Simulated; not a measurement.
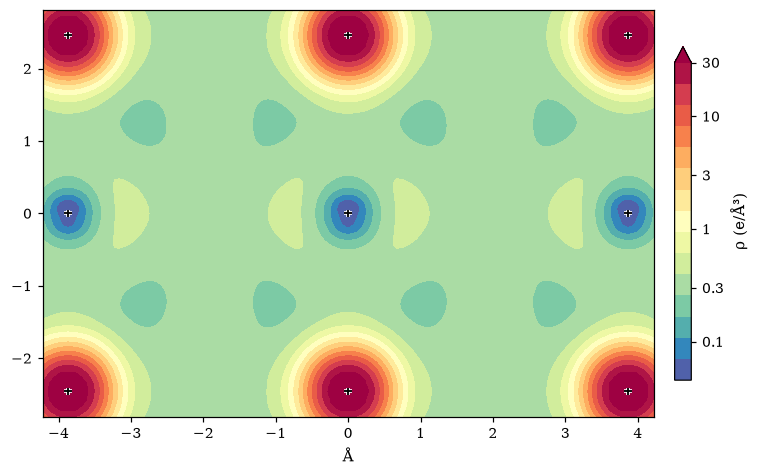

The valence charge density (pseudo) on a plane through atoms (crosses mark nuclei in the plane).

Level of theory: DFT PBEsol, scalar-relativistic, plane waves, PAW.

Candidates:
A. Ge, a = 4.00 Å, b = 4.00 Å, c = 6.60 Å, α = 90.00°, β = 90.00°, γ = 120.00°. Space group P6₃/mmc; a cell that goes back to a database of computed crystals (as listed there, or changed since), not necessarily the ambient phase.
B. SiNi2, a = 3.87 Å, b = 3.87 Å, c = 4.92 Å, α = 90.00°, β = 90.00°, γ = 120.00°. Space group P6₃/mmc; computed without spin polarisation.

**Which candidate gave the map?**

Candidate B: SiNi2 on the (100) plane of the conventional cell, which holds Si and Ni. Si–Ni (2.46 Å): ρ at the midpoint is about 0.36 e/Å³.

Cost: of two timed runs behind this (PBEsol cell relaxation), the shorter needed 32 s of wall time and the longer 70 s, on 1 to 2 threads of Arm Neoverse V2 or Intel Xeon Platinum 8259CL (Skylake/Cascade Lake). Shared hosts; development build.
